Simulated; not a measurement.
System: a slab cut from GaAs (slab content Ga₄As₅), space group F-43m (No. 216).

Structure:
```
CELL_PARAMETERS angstrom
0.00000 -2.82910 -2.82910
2.82910 0.00000 -2.82910
2.82910 -2.82910 0.00000
ATOMIC_POSITIONS crystal
Ga 0.00000 0.00000 0.00000
As 0.75000 0.75000 0.75000
```

One of the inputs:
```
crystal:
  lattice:
    - [4.0010046268, 0.0, 0.0]
    - [0.0, 4.0010046268, 0.0]
    - [0.0, 0.0, 26.3165500128]
  atoms:
    - { symbol: As, position: [0.0, 0.5, 0.2849917636] }
    - { symbol: Ga, position: [0.5, 0.5, 0.3387438227] }
    - { symbol: As, position: [0.5, 0.0, 0.3924958818] }
    - { symbol: Ga, position: [0.0, 0.0, 0.4462479409] }
    - { symbol: As, position: [0.0, 0.5, 0.5] }
    - { symbol: Ga, position: [0.5, 0.5, 0.5537520591] }
    - { symbol: As, position: [0.5, 0.0, 0.6075041182] }
    - { symbol: Ga, position: [0.0, 0.0, 0.6612561773] }
    - { symbol: As, position: [0.0, 0.5, 0.7150082364] }
basis:
  ecutwfc: 420
kpoints:
  mp_grid: { grid: [9, 9, 1] }
hamiltonian:
  xc: pbesol
scf:
  occupations: { method: gaussian, width: 0.05 }
output:
  forces: true
  eigenvalues: true
relax:
  adjacent_minimum: "off"
  f_tol: 0.02
  max_steps: 60
efield:
  axis: 3
  dipole_correction: true
```

Calculation: spacing and rumpling of the atomic planes of a slab cut from the relaxed bulk cell along the Miller plane (conventional indices), bottom to top, after all atoms relax, plane waves with PAW datasets, Γ-centred k mesh. Level: PBEsol, no spin polarisation.

```csv
setting,value
space group in which the indices count,216
Miller index h,1
Miller index k,0
Miller index l,0
top plane,As
bottom plane,As
planes,9
surface cell,"(1, 1)"
slab thickness as cut,11.32 Å
vacuum,15 Å
surface area,16.01 Å²
surface a,4.001 Å
surface b,4.001 Å
surface angle,90 °
slab atoms,9
excess atoms,As1
wave cutoff,420 eV
k mesh,9×9×1
occupations,Gaussian
smearing width,0.05 eV
boundary,dipole corrected
```

Predict the spacing change of each pair of planes. The cases: 1–2; 2–3; 3–4; 4–5; 5–6; 6–7; 7–8; 8–9.

The least value, −0.031 Å, is that of 1–2 and 8–9, and the largest, 0.038 Å, that of 2–3 and 7–8. In rising order: 1–2 (−0.031), 8–9 (−0.031), 3–4 (−0.022), 6–7 (−0.022), 4–5 (0.009), 5–6 (0.009), 2–3 (0.038), 7–8 (0.038), in Å. The spacing to next, in Å, is 1.384 for 1–2, 1.453 for 2–3, 1.393 for 3–4, 1.423 for 4–5, 1.423 for 5–6, 1.393 for 6–7, 1.453 for 7–8 and 1.384 for 8–9. The content of the two planes is As and Ga for 1–2, Ga and As for 2–3, As and Ga for 3–4, Ga and As for 4–5, As and Ga for 5–6, Ga and As for 6–7, As and Ga for 7–8 and Ga and As for 8–9.

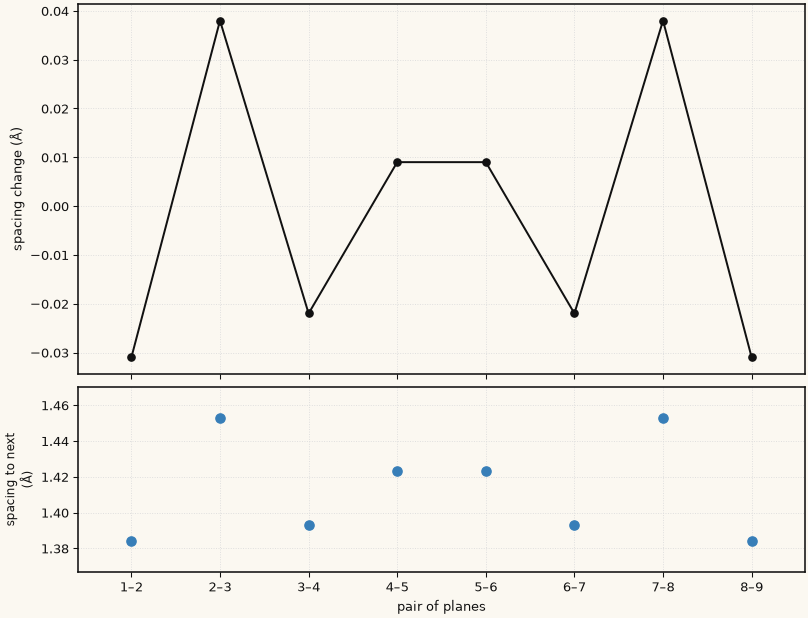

Note: a crossing between the sampled k points may be missed; polar or open-shell cut of an insulator, not reconstructed.

Wall-clock times: PBEsol cell relaxation (2 atoms), 1.8 s on 4 threads; PBEsol single point (2 runs, 2 to 9 atoms), 8.1 to 98 s each on 1 to 2 threads; PBEsol relaxation (9 atoms), 8.5 min on one thread. They ran on AMD EPYC 9R45 (Zen 5) or Arm Neoverse N1 (where recorded). This isn't a like-for-like benchmark. Some hosts were shared, and the program was a development build.
